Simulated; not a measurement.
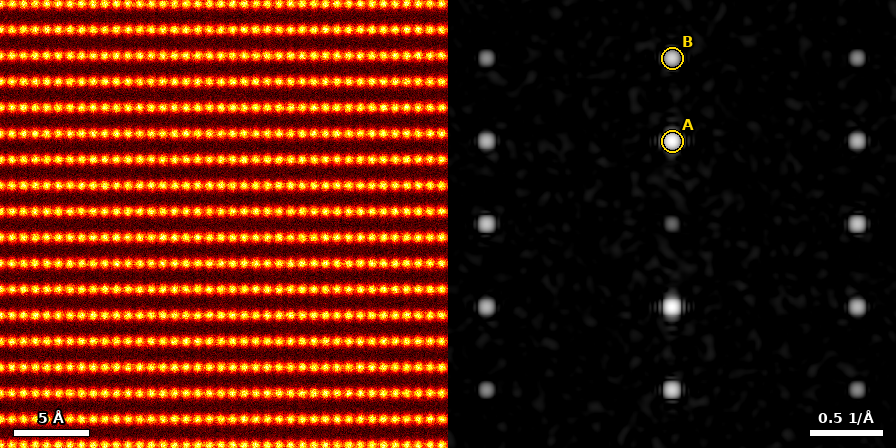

HAADF-like image of a crystal. Simulation: incoherent imaging, intensity Z^1.8 per atom, probe width 0.51 Å, thin sample. The probe carries 25 % of its weight in a tail 2.5 times as wide. The display is stretched by a gamma of 0.8; percentages refer to the linear signal. Shot noise was added.

The right panel is the modulus of the image's Fourier transform on a logarithmic scale.

Which lattice spacings do the marked spots stand for, and what angle do A and B enclose?

A: 1.7 Å, B: 0.9 Å; A and B enclose about 0°.

The crystal is Ni (Fm-3m, No. 225) along [210]; the spots are (0 0 -2) and (0 0 -4). Model: the geometry relaxed with DFT r2SCAN, scalar-relativistic, plane waves, PAW.

Run time: the r2SCAN cell relaxation behind this took 77 s (wall time) on one thread (processor not recorded). The program was a development build.
